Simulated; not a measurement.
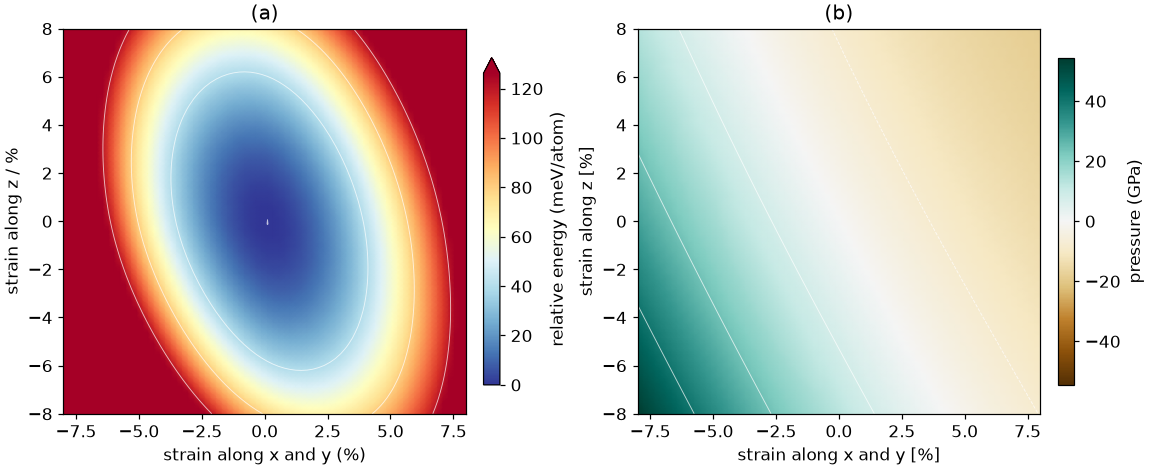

BAs (F-43m, No. 216; 2 atoms in the cell). 
- The cell is strained homogeneously, by one strain along x and y and another along z, with fractional coordinates fixed (x, y and z along the cube axes).
- The first coordinate is: strain along x and y; the second: strain along z.
- The scan uses a 5 × 5 grid.
- Points are written as (first, second).
- All energies are given in meV/atom relative to the lowest grid point.
- Level of theory: DFT PBE, scalar-relativistic, plane waves, PAW. Settings: cutoff 420 eV, k-mesh 10×10×10, gaussian smearing 0.05 eV, no spin polarisation.

Panel (a) is the energy; panel (b) is the computed pressure, in GPa.

The picture shows a smooth colour map with a few white contour lines, one colour for all values above the top of the scale. Between grid points the surface is interpolated.

Question: How does the pressure vary over the map, and what is it at the lowest grid point?

Answer: It runs from −19 GPa at (8 %, 8 %) to 55 GPa at (−8 %, −8 %). At the lowest grid point, (0 %, 0 %), it is 0 GPa.
